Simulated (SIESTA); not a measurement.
# Energy of Al3Cu2 along an even scaling of the cell

System: Al3Cu2 (P-3m1, 5 atoms in the cell).
Method: Kohn-Sham DFT of a periodic cell, PBEsol, PseudoDojo 0.4 standard, converted to PSML, no spin polarisation (SIESTA 5.4.2).

The 7 runs differ only in the geometry, by an even scaling of the cell at fixed fractional positions. The structure derives from a Materials Project entry.

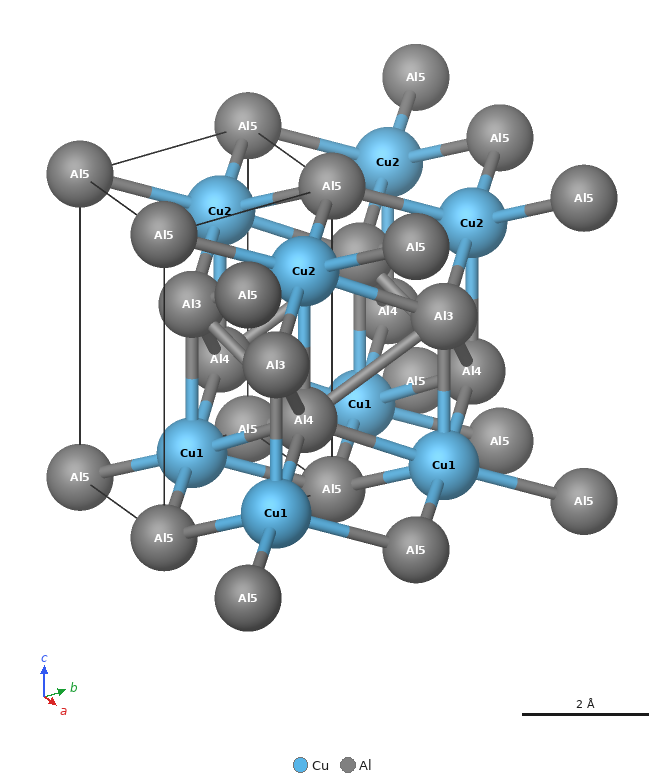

Figure 1. The structure of run 4 (ball-and-stick view of the cell of the calculation, repeated 2 × 2 × 1, seen slightly off an axis; atoms are numbered from 1 in the order of the input). An atom can appear more than once, as a periodic image.

## Input of run 4
```
SystemName                      Al3Cu2
SystemLabel                     Al3Cu2
NumberOfSpecies                 2
NumberOfAtoms                   5
%block ChemicalSpeciesLabel
  1  29 Cu
  2  13 Al
%endblock ChemicalSpeciesLabel

LatticeConstant                 1.0 Ang
%block LatticeVectors
     4.0919516368     0.0000000000     0.0000000000
    -2.0459758184     3.5437340685     0.0000000000
     0.0000000000     0.0000000000     4.9927787000
%endblock LatticeVectors
AtomicCoordinatesFormat         Fractional
%block AtomicCoordinatesAndAtomicSpecies
     0.6666666667     0.3333333333     0.1604878700  1  Cu
     0.3333333333     0.6666666667     0.8395121300  1  Cu
     0.6666666667     0.3333333333     0.6500746500  2  Al
     0.3333333333     0.6666666667     0.3499253500  2  Al
     0.0000000000     0.0000000000     0.0000000000  2  Al
%endblock AtomicCoordinatesAndAtomicSpecies

%block kgrid.MonkhorstPack
    8   0   0  0.0
    0   8   0  0.0
    0   0   6  0.0
%endblock kgrid.MonkhorstPack
XC.Functional                   GGA
XC.Authors                      PBEsol
PAO.BasisSize                   DZP
PAO.EnergyShift                 0.003 Ry
Mesh.Cutoff                     800 Ry
OccupationFunction              FD
ElectronicTemperature           0.05 eV
MaxSCFIterations                120
SCF.MustConverge                false
SCF.Mixer.Method                Pulay
SCF.Mixer.Weight                0.25
SCF.Mixer.History               8
SCF.DM.Tolerance                5.0e-05
SCF.H.Tolerance                 1.0e-03 eV
WriteForces                     true
Charge.Mulliken                 end
Charge.Hirshfeld                end
Charge.Voronoi                  end
SaveRho                         true
SaveElectrostaticPotential      true
%block PAO.Basis
  Cu 5
  n=3 0 2
    2.374 0.000
  n=4 0 2
    7.224 0.000
  n=3 1 2
    2.662 0.000
  n=4 1 1
    7.224
  n=3 2 2
    4.908 0.000
%endblock PAO.Basis
```

Command:
```bash
siesta Al3Cu2.fdf > Al3Cu2.out 2>&1
```

Lattice vectors (Å) and fractional positions of run 4:
```
   4.091952    0.000000    0.000000
  -2.045976    3.543734    0.000000
   0.000000    0.000000    4.992779
Cu  0.666667  0.333333  0.160488
Cu  0.333333  0.666667  0.839512
Al  0.666667  0.333333  0.650075
Al  0.333333  0.666667  0.349925
Al  0.000000  0.000000  0.000000
```

Run 6 has the same physical settings and fractional positions; its lattice vectors (Å) are:
```
   4.145799    0.000000    0.000000
  -2.072900    3.590367    0.000000
   0.000000    0.000000    5.058481
```

## Results, with one run withheld

```tsv
run	volume per atom (Å³)	free energy per atom, from the lowest run given (meV)	pressure (GPa)
1	13.611	19.74	8.05
2	13.901	8.07	4.95
3	14.190	1.67	2.20
4	14.480	0.00	−0.21
5	14.769	2.43	−2.41
6	15.059	?	?
7	15.349	17.98	−6.01
```

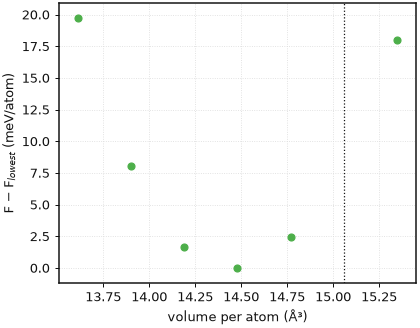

Figure 2. Free energy per atom of the runs given; the dotted line marks run 6.

Fit the runs given and predict run 6.

A cubic polynomial in V^(−2/3) (the Birch–Murnaghan form), fitted to the 6 runs given, misses them by at most 0.02 meV per atom. With x = V^(−2/3) − 0.16923 Å⁻², it reads F = 0.13831 + 542.7 x + 4.1655e+05 x² + 1.2573e+06 x³ (meV per atom). At run 6 it gives 8.57 meV per atom, and the run itself gives 8.57. The slope of the fit gives a pressure −dF/dV of −4.33 GPa there, and the run prints −4.35 GPa. The fit has its minimum at 14.448 Å³ per atom, where V d²F/dV² gives 116 GPa. Cell shape and fractional positions are held, so this is the stiffness under even scaling; the relaxed bulk modulus wasn't computed.

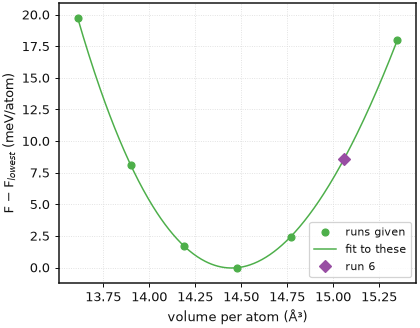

Figure 3. The fit and the withheld run.

## Some lines of the output (run 6)
```
[...]
outcell: Cell volume (Ang**3)        :     75.2952
stepf: Fermi-Dirac step function
siesta: Etot    =    -10351.688504
siesta: FreeEng =    -10351.722959
        iscf     Eharris(eV)        E_KS(eV)     FreeEng(eV)     dDmax    Ef(eV) dHmax(eV)
siesta: E_KS(eV) =           -10499.8840
siesta: E_KS - E_eggbox =    -10499.8840
siesta: Etot    =    -10499.884041
siesta: FreeEng =    -10499.893122
siesta:         Fermi =      -4.320250
siesta: Cell volume =         75.295197 Ang**3
    Orbital volume contribution        =           7.096342 eV
```

Notes: Points of doubt noted for this run: mulliken charges mean little with such far-reaching orbitals. With a small basis of atomic orbitals these values can differ much from converged plane-wave results.

Timing: 7 timed runs behind this (PBEsol single point; inputs of 5 atoms) took 3.8 to 5 min of wall time each (median 4.3 min), on one thread of Arm Neoverse V2. The hosts were shared with other jobs, which can slow a run.
